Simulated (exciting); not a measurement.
**SrO: 6 runs along one coordinate**

System: SrO (Fm-3m, 2 atoms in the cell).
Method: Kohn-Sham DFT of a periodic cell, PBE, all-electron LAPW+lo, shipped species files, no spin polarisation (exciting sodium).

The 6 runs differ only in the geometry, by an even scaling of the cell at fixed fractional positions. The structure derives from an entry of the Crystallography Open Database.

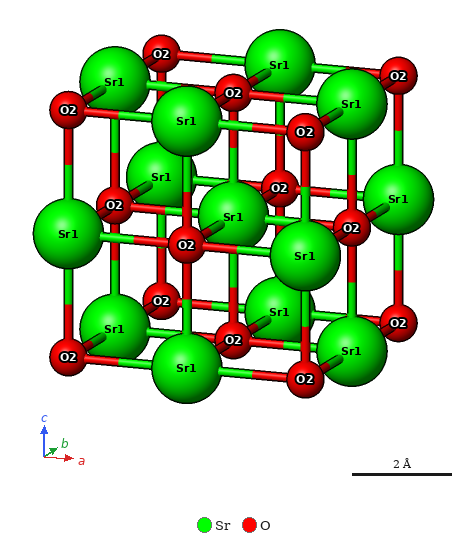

Figure 1. The structure of run 4 (ball-and-stick view of the cell 4 times as large as that of the calculation, set on its symmetry axes, seen slightly off an axis; atoms are numbered from 1 in the order of the input).

## Input of run 4
```
<input>
  <title>SrO</title>
  <structure speciespath="./" tshift="false">
    <crystal scale="1">
      <basevect>0.000000000000 4.881721673335 4.881721673335</basevect>
      <basevect>4.881721673335 0.000000000000 4.881721673335</basevect>
      <basevect>4.881721673335 4.881721673335 0.000000000000</basevect>
    </crystal>
    <species speciesfile="Sr.xml" rmt="2.3">
      <atom coord="0.500000000000 0.500000000000 0.500000000000"/>
    </species>
    <species speciesfile="O.xml" rmt="1.45">
      <atom coord="0.000000000000 0.000000000000 0.000000000000"/>
    </species>
  </structure>
  <groundstate do="fromscratch" ngridk="9 9 9" rgkmax="7.5" gmaxvr="14" lmaxapw="10" lmaxmat="10" lmaxvr="8" xctype="GGA_PBE" stype="Fermi Dirac" swidth="0.00183747" nempty="10" ValenceRelativity="iora*" epsengy="1e-05" epspot="1e-05" maxscl="60" outputlevel="normal"/>
</input>
```

Command:
```bash
OMP_NUM_THREADS=1 exciting_smp
```

Lattice vectors (Å) and fractional positions of run 4:
```
   0.000000    2.583296    2.583296
   2.583296    0.000000    2.583296
   2.583296    2.583296    0.000000
Sr  0.500000  0.500000  0.500000
O   0.000000  0.000000  0.000000
```

Run 2 has the same physical settings and fractional positions; its lattice vectors (Å) are:
```
   0.000000    2.549076    2.549076
   2.549076    0.000000    2.549076
   2.549076    2.549076    0.000000
```

## Results, with one run withheld

```csv
run,volume per atom (Å³),"free energy per atom, from the lowest run given (meV)",gap on the mesh (eV)
1,16.225,29.39,3.36
2,16.563,?,?
3,16.901,6.37,3.38
4,17.239,1.30,3.39
5,17.577,0.00,3.39
6,17.915,2.31,3.40
```

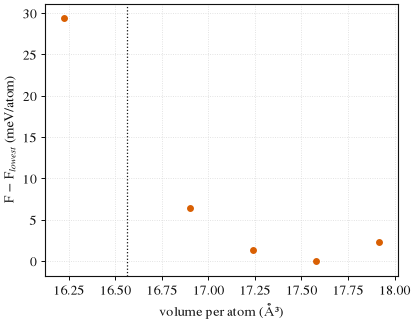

Figure 2. Free energy per atom of the runs given; the dotted line marks run 2.

Estimate the energy of run 2 from the others.

A cubic polynomial in V^(−2/3) (the Birch–Murnaghan form), fitted to the 5 runs given, misses them by at most 0.02 meV per atom. With x = V^(−2/3) − 0.15034 Å⁻², it reads F = 2.1772 + 2074 x + 4.846e+05 x² − 1.5452e+06 x³ (meV per atom). At run 2 it gives 15.64 meV per atom, and the run itself gives 15.54. The fit has its minimum at 17.524 Å³ per atom, where V d²F/dV² gives 88.3 GPa: the bulk modulus at this level, since symmetry fixes the shape and the positions. The gap on the mesh goes, without turning, from 3.36 eV in run 1 to 3.40 eV in run 6; run 2 has 3.37 eV. These are gaps of this functional on this mesh, which can miss the band edges; they aren't the measured gap.

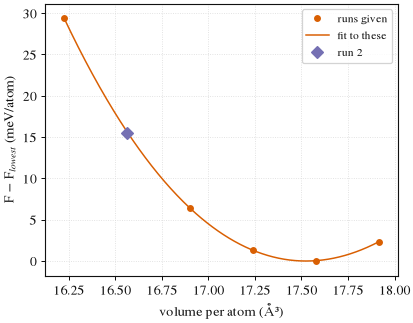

Figure 3. The fit and the withheld run.

## Some lines of the output (run 2)
```
[...]
 Estimated fundamental gap                  :         0.12378056
 Absolute change in total energy   (target) :  0.457697E-04  ( 0.100000E-04)
 Total energy                               :     -3255.23614899
 Fermi energy                               :         0.27906002
 Estimated fundamental gap                  :         0.12378069
 Absolute change in total energy   (target) :  0.235918E-04  ( 0.100000E-04)
 Total energy                               :     -3255.23613944
 Fermi energy                               :         0.27906000
 Estimated fundamental gap                  :         0.12378073
 Absolute change in total energy   (target) :  0.954230E-05  ( 0.100000E-04)
 Total energy                               :     -3255.23614087
 Estimated fundamental gap                  :         0.12378074
 Absolute change in total energy   (target) :  0.142416E-05  ( 0.100000E-04)
 Total energy                               :     -3255.23614079
```

Wall time of the runs with 2 atoms in the input: PBE equation of state (5 runs), 4.1 to 7.8 min each; PBE single point, 5.8 min. They ran on one thread of AMD EPYC 7R43 (Zen 3). Each time covers all that its run computed. The hosts were shared with other jobs, which can slow a run.
